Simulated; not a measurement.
# Geometry relaxation of V4Bi4O15 (charge +2) (part 3 of 3)

V4Bi4O15 (defect cell, 23 atoms in the cell, total charge +2); DFT PBE, scalar-relativistic, plane waves, PAW, no spin polarisation; cutoff 420 eV, 2×2×2 k-mesh, Gaussian smearing of 0.02 eV. The structure derives from a Materials Project entry.

Geometry of the input (Å; fractional positions):
```
-2.5835  -2.5835  5.8875
-2.5835  -2.5835  -5.8875
5.1669  -5.1669  0.0000
V  0.0000  -0.0000  0.5000
V  0.5000  0.5000  -0.0000
V  0.5000  -0.0000  0.7500
V  -0.0000  0.5000  0.2500
Bi 0.0000  0.0000  0.0000
Bi 0.5000  0.5000  0.5000
Bi 0.5000  0.0000  0.2500
Bi -0.0000  0.5000  0.7500
O  1.2718  0.1156  0.4446
O  0.4773  0.6336  0.1937
O  0.2282  0.8844  0.8054
O  0.7282  0.3844  0.3054
O  0.6156  0.2718  0.6946
O  0.1156  0.7718  0.1946
O  0.8664  0.0227  0.3063
O  0.3664  0.5227  0.8063
O  0.6336  0.9773  0.9437
O  0.1336  0.4773  0.4437
O  0.8844  0.7282  0.5554
O  0.3844  0.2282  0.0554
O  0.5227  0.8664  0.5563
O  0.0227  0.3664  0.0563
O  0.7718  0.6156  0.9446
```

**Output, continued**
```
--- Relaxed structure (25 steps of the walk, 21 accepted, 0 SCFs on fresh bases) ---
  F+E_penalty+E_count = -69773.75820896 eV   max|allowed force component| = 1.816e-2 eV/Å
  atoms:
    - { symbol: V, position: [0.042996557832286425, 0.121702761234002, 0.46576968419574505] }
    - { symbol: V, position: [0.4940116361520878, 0.48160125366714196, -0.006243345787821153] }
    - { symbol: V, position: [0.4840451769816737, -0.030501867171170427, 0.742366683249555] }
    - { symbol: V, position: [0.006103357316152969, 0.4940079450908158, 0.24439764276337816] }
    - { symbol: Bi, position: [-0.0005821687466856483, -0.03548121402645839, -0.026541414383404443] }
    - { symbol: Bi, position: [0.5106705632613782, 0.5023800273399956, 0.49455304111495074] }
    - { symbol: Bi, position: [0.5065724707165715, -0.03217929107222178, 0.23439285698013335] }
    - { symbol: Bi, position: [-0.013875441370253372, 0.47025812345211887, 0.7739946282953017] }
    - { symbol: O, position: [1.2907674540078884, 0.13344054395446558, 0.4348043929327071] }
    - { symbol: O, position: [0.458674990519005, 0.6047425201242933, 0.1978052599766865] }
    - { symbol: O, position: [0.20339569171950356, 0.849677531254763, 0.7982261494243719] }
    - { symbol: O, position: [0.7566219001924908, 0.4271257711726883, 0.3199103050765878] }
    - { symbol: O, position: [0.6083767671409637, 0.2390297711384886, 0.694924168172947] }
    - { symbol: O, position: [0.13637087119475255, 0.7620624252812644, 0.19695214307488412] }
    - { symbol: O, position: [0.8602231863542336, -0.02735208071892986, 0.30647427766635926] }
    - { symbol: O, position: [0.34184887079475956, 0.484990747637561, 0.8090881916481474] }
    - { symbol: O, position: [0.6124494586681559, 0.9300365892195808, 0.9327205111457548] }
    - { symbol: O, position: [0.11862279009085344, 0.41035893562696846, 0.44021861816674585] }
    - { symbol: O, position: [0.9538492406241408, 1.0776889166779078, 0.6862323631128879] }
    - { symbol: O, position: [0.40241378580990333, 0.21951101511234644, 0.0479727892039955] }
    - { symbol: O, position: [0.49524324196431413, 0.8348853620111659, 0.543999145518038] }
    - { symbol: O, position: [-0.01740274803585043, 0.34198690235634865, 0.05109199893700476] }
    - { symbol: O, position: [0.7712909833116727, 0.606459191836863, 0.9231911414150432] }
```

**Trajectory as extended XYZ (Å, eV, eV/Å), 4 of the 25 frames kept, from step=1 to step=25**
```
23
Lattice="-2.5835 -2.5835 5.8875 -2.5835 -2.5835 -5.8875 5.1669 -5.1669 0.0000" Properties=species:S:1:pos:R:3:forces:R:3 step=1 energy=-69771.30067
V     2.5835   -2.5835    0.0000   -1.4931   1.9809   0.7368
V    -2.5835   -2.5835    0.0000    0.3728  -0.2423  -0.0471
V     2.5835   -5.1669    2.9437    0.1481  -0.3155  -0.2904
V     0.0000   -2.5835   -2.9437   -0.1927   0.8714  -0.3160
Bi    0.0000    0.0000    0.0000    0.8275  -0.6790   0.8857
Bi    0.0000   -5.1669    0.0000   -0.3833   0.0418  -0.3024
Bi    0.0000   -2.5835    2.9437   -0.2146   0.5296  -0.0931
Bi    2.5835   -5.1669   -2.9437   -0.0090  -1.1703  -0.9124
O    -1.2873   -5.8813    6.8075    1.8458   0.6990  -1.0876
O    -1.8691   -3.8708   -0.9200   -0.0210  -0.1078  -0.0200
O     1.2873   -7.0360   -3.8637    0.4039   0.6369  -0.5792
O    -1.2962   -4.4526    2.0238   -0.1069  -0.2031   0.1470
O     1.2962   -5.8813    2.0238    0.0329   0.1057   0.3574
O    -1.2873   -3.2978   -3.8637   -0.3382  -0.1809  -0.6581
O    -0.7144   -3.8797    4.9675    0.3418  -1.0278   1.3802
O     1.8691   -6.4631   -0.9200    0.0637   0.6737  -0.1678
O     0.7144   -9.0377   -2.0238   -0.5885   0.0263   0.2970
O     0.7144   -3.8708   -2.0238    1.0281  -0.3886   0.7505
O    -1.2962   -7.0360    0.9200   -1.1426  -1.0180  -0.9368
O    -1.2962   -1.8691    0.9200    0.3909   0.2461   0.0276
O    -0.7144   -6.4631   -2.0238   -0.4045  -0.3887   0.5002
O    -0.7144   -1.2962   -2.0238    0.0280   0.1558   0.0755
O     1.2962   -8.4648    0.9200   -0.5891  -0.2441   0.2522
23
Lattice="-2.5835 -2.5835 5.8875 -2.5835 -2.5835 -5.8875 5.1669 -5.1669 0.0000" Properties=species:S:1:pos:R:3:forces:R:3 step=9 energy=-69773.21502
V     1.9969   -2.5743   -0.1979    0.5067   1.1795  -0.8977
V    -2.5280   -2.5582    0.0702   -0.5954  -0.4776  -1.0402
V     2.5144   -5.0967    2.8797   -1.0516   0.0912   0.6675
V     0.1836   -2.6023   -2.8300    0.3481   0.6139   0.7125
Bi   -0.1949    0.3360   -0.0521    0.2002  -0.1147  -0.1327
Bi   -0.0290   -5.3476    0.1504    0.1091   0.2543  -0.4225
Bi    0.0978   -2.3854    2.9528   -0.1101  -0.3690   0.5091
Bi    2.6998   -5.4949   -2.9941    0.0012   0.2712   0.1764
O    -1.5327   -5.9190    6.8966   -0.3330  -0.5238   0.1389
O    -1.7495   -3.7224   -0.9699   -0.0506   0.3116   0.3790
O     1.4421   -7.1965   -3.7308    0.6364   0.1246  -0.2134
O    -1.3326   -4.6461    1.8884    0.1796   0.1842  -0.0352
O     1.2869   -5.9146    1.9517   -0.0306   0.0366  -0.0906
O    -0.9444   -3.5303   -3.6337   -0.2864  -0.5328  -0.3118
O    -0.8815   -3.5122    5.3385   -0.1544  -0.2647   0.1379
O     2.0033   -6.3465   -0.8535    0.1633  -0.2425   0.1738
O     0.3781   -8.8734   -1.8863    0.2658   0.1586  -0.0682
O     1.4015   -3.4370   -1.6886   -0.4399  -0.3178  -0.0196
O    -1.5103   -7.8512    0.1049    0.1272  -0.2068   0.1146
O    -1.3306   -1.9289    1.0195    0.3350   0.2458   0.4104
O    -0.7164   -6.2612   -2.2243    0.0657  -0.3783  -0.0536
O    -0.6299   -1.2050   -2.1788    0.0879  -0.1745  -0.0843
O     1.2444   -8.5671    0.9073    0.0251   0.1313  -0.0507
23
Lattice="-2.5835 -2.5835 5.8875 -2.5835 -2.5835 -5.8875 5.1669 -5.1669 0.0000" Properties=species:S:1:pos:R:3:forces:R:3 step=17 energy=-69773.74234
V     1.9867   -2.8207   -0.4588   -0.0220  -0.0164  -0.1934
V    -2.5553   -2.4954    0.0634   -0.0020  -0.0729  -0.3023
V     2.6547   -5.0123    3.0361    0.2974   0.2630   0.1350
V    -0.0225   -2.5544   -2.8610   -0.2578  -0.2141  -0.0696
Bi   -0.0321    0.2357    0.1812   -0.0359   0.0041   0.0554
Bi   -0.0464   -5.1801    0.0646   -0.0541   0.0869  -0.1612
Bi   -0.0314   -2.4379    3.1544    0.2061   0.0504   0.0762
Bi    2.7914   -5.2045   -2.8500   -0.0472  -0.0335   0.0439
O    -1.4124   -5.9054    6.8227   -0.0883  -0.1095   0.0970
O    -1.7293   -3.7877   -0.8607   -0.0626   0.1564   0.1152
O     1.4122   -6.8565   -3.7995   -0.0683  -0.0623   0.0022
O    -1.3931   -4.6962    1.9660    0.0902   0.0541  -0.0583
O     1.3976   -5.7654    2.1824   -0.0924  -0.0840  -0.1090
O    -1.2833   -3.3403   -3.6958    0.0585   0.0401   0.0971
O    -0.5701   -3.7244    5.2115   -0.0490   0.0069  -0.0155
O     2.0261   -6.3195   -0.8614    0.0696  -0.0581   0.1299
O     0.8375   -8.8133   -1.8618   -0.0754  -0.0189  -0.0657
O     0.8996   -3.6476   -1.7017    0.0933   0.0423   0.0528
O    -1.6946   -8.7688   -0.7330    0.0457  -0.0564   0.0375
O    -1.3669   -1.8571    1.0610    0.0600   0.0276   0.0950
O    -0.6088   -6.2370   -1.9954   -0.0731  -0.1123  -0.0584
O    -0.6021   -1.1159   -2.1038    0.0359   0.0851   0.0200
O     1.2119   -8.3301    0.9597   -0.0293   0.0220   0.0766
23
Lattice="-2.5835 -2.5835 5.8875 -2.5835 -2.5835 -5.8875 5.1669 -5.1669 0.0000" Properties=species:S:1:pos:R:3:forces:R:3 step=25 energy=-69773.75821
V     1.9811   -2.8321   -0.4634   -0.0171   0.0177   0.0071
V    -2.5527   -2.4882    0.0731    0.0089  -0.0024  -0.0082
V     2.6640   -5.0075    3.0294   -0.0022  -0.0016  -0.0024
V    -0.0292   -2.5548   -2.8725    0.0073  -0.0156  -0.0110
Bi   -0.0440    0.2303    0.2055    0.0029  -0.0087   0.0076
Bi   -0.0619   -5.1725    0.0488   -0.0025   0.0064   0.0104
Bi   -0.0145   -2.4367    3.1719    0.0038   0.0053  -0.0079
Bi    2.8201   -5.1782   -2.8503    0.0036  -0.0026   0.0017
O    -1.4328   -5.9260    6.8138    0.0061   0.0037   0.0033
O    -1.7253   -3.7694   -0.8600   -0.0045   0.0070   0.0017
O     1.4038   -6.8450   -3.8050   -0.0030  -0.0018   0.0019
O    -1.4052   -4.7111    1.9399   -0.0020  -0.0005   0.0026
O     1.4014   -5.7799    2.1745    0.0071   0.0074   0.0100
O    -1.3034   -3.3387   -3.6838   -0.0046  -0.0035   0.0007
O    -0.5682   -3.7352    5.2256   -0.0030  -0.0035  -0.0021
O     2.0444   -6.3166   -0.8427   -0.0041  -0.0073  -0.0014
O     0.8343   -8.8043   -1.8698   -0.0090   0.0090  -0.0027
O     0.9080   -3.6412   -1.7176   -0.0034  -0.0016  -0.0047
O    -1.7027   -8.7941   -0.7291    0.0142  -0.0041  -0.0023
O    -1.3588   -1.8546    1.0768    0.0039   0.0008   0.0017
O    -0.6255   -6.2472   -1.9996    0.0035  -0.0182  -0.0116
O    -0.5746   -1.1025   -2.1159   -0.0005   0.0141   0.0090
O     1.2107   -8.3294    0.9704   -0.0054  -0.0002  -0.0032
```

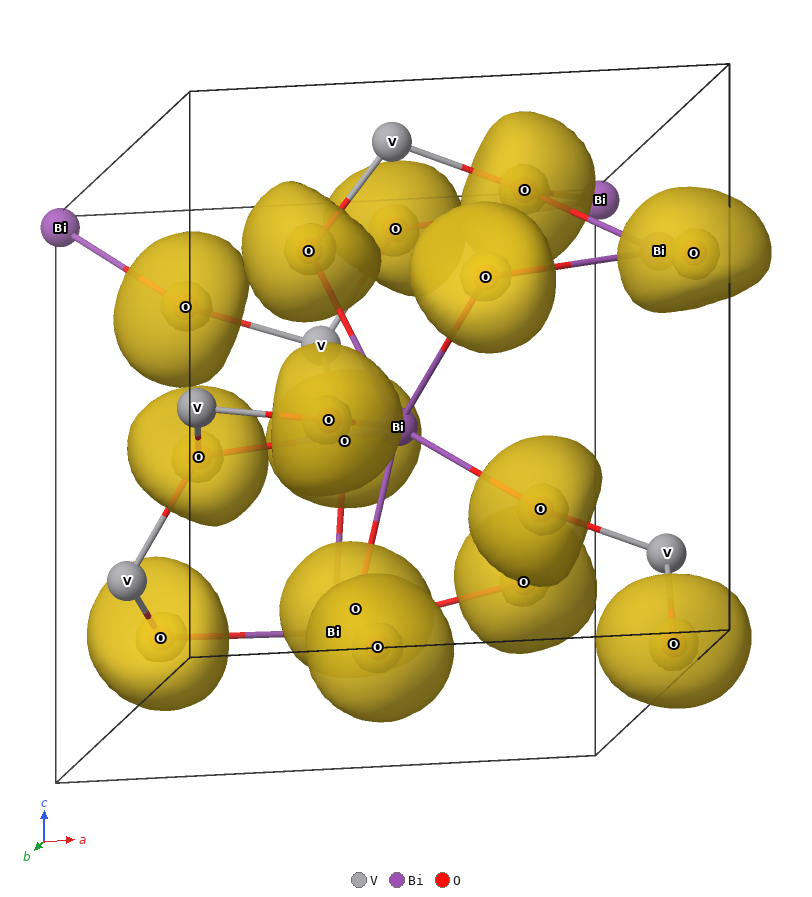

Fig. 1: Isosurface of the ELF at 0.65 (yellow), seen at an oblique angle. Only the valence region is drawn (cores and ρ < 0.01 e/Å³ removed). Sticks mark near contacts. The outline is the calculation cell. Values along some short contacts: V–O (1.67 Å): the ELF is about 0.30 at the midpoint. Bi–O (2.21 Å): the ELF peaks at about 0.80 in the valence shell of O, 0.6 Å from its nucleus, and drops to about 0.25 between the two atoms. The fields are those of the smooth PAW valence density.

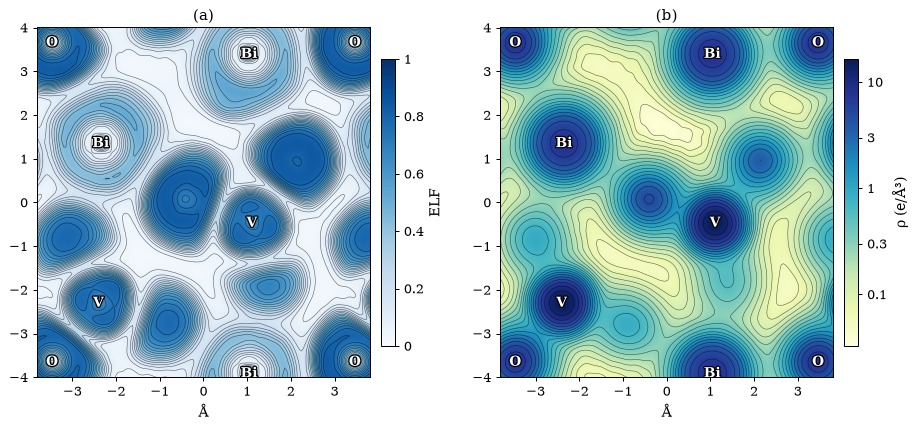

Fig. 2: (a) ELF; (b) valence electron density on the (010) plane of the calculation cell. The section cuts through V, Bi and O sites. V–O (1.72 Å): the density is about 1.3 e/Å³ at the midpoint; the ELF is about 0.30 at the midpoint. Away from the nuclei the density in this plane falls to 0.03 e/Å³ at its lowest. The strong features right at V and Bi lie inside the PAW spheres (semicore, d or f shells) and say nothing about bonding.

**Results in brief**

- outcome: converged
- electrons treated: 200
- free energy: −69773.7582 eV
- Fermi energy: 8.980 eV
- gap on the k-point mesh: 2.28 eV
- final volume: 314.36 Å³
- largest force (length of the vector) at the end: 0.026 eV/Å
- hardware: 4 threads of Intel Xeon @ 2.50GHz (Skylake/Cascade Lake), 64 GiB of memory available, shared host
- wall time: 4 min (CPU time 14 min)
- peak memory: 1.1 GiB

**Notes**

Spin–orbit coupling is left out, which matters for Bi.
